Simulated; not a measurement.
Consider CuPd.

```
Cu Pd
1.0
     2.98800    0.00000    0.00000
     0.00000    2.98800    0.00000
     0.00000    0.00000    2.98800
Cu Pd
1 1
Direct
  0.50000 0.50000 0.50000
  0.99991 0.00007 0.00002
```

Space group Pm-3m; changed on purpose from its base cell (atoms shaken by about 0.05 Å, then relaxed in the fixed cell); computed without spin polarisation.

Level of theory: DFT, r2SCAN, PAW with the program's default frozen-core files, scalar-relativistic.

### Predict the valence pseudo-density and electron localisation function between the atoms.

Cu–Pd (2.59 Å): ρ is about 0.31 e/Å³ halfway; the ELF is about 0.20 at the midpoint (no localised pair shows between them).

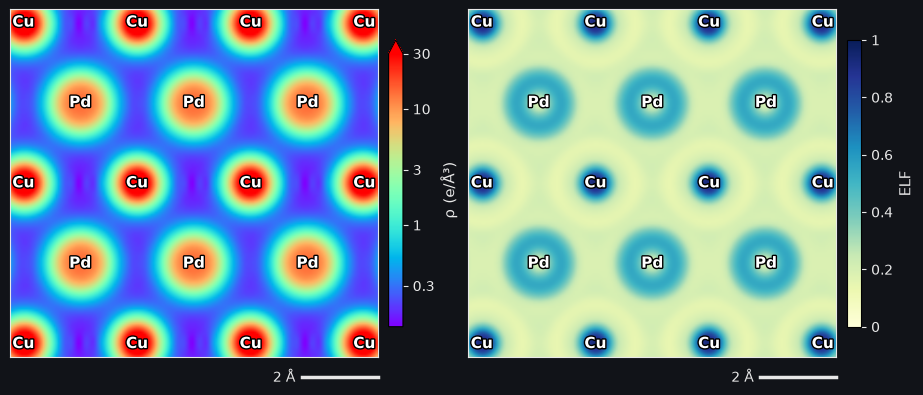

Computed valence pseudo-density and electron localisation function on the (011) plane of the conventional cell, in this order. 

The run behind this (2 atoms in its input) needed 77 s of wall time on one thread (processor not recorded). Launch command: `dft run input.yaml --threads 1 --pin off --max-ram 2048MiB --backend cpu --events-out ev --progress --plain --runs-dir out`. The program was a development build.
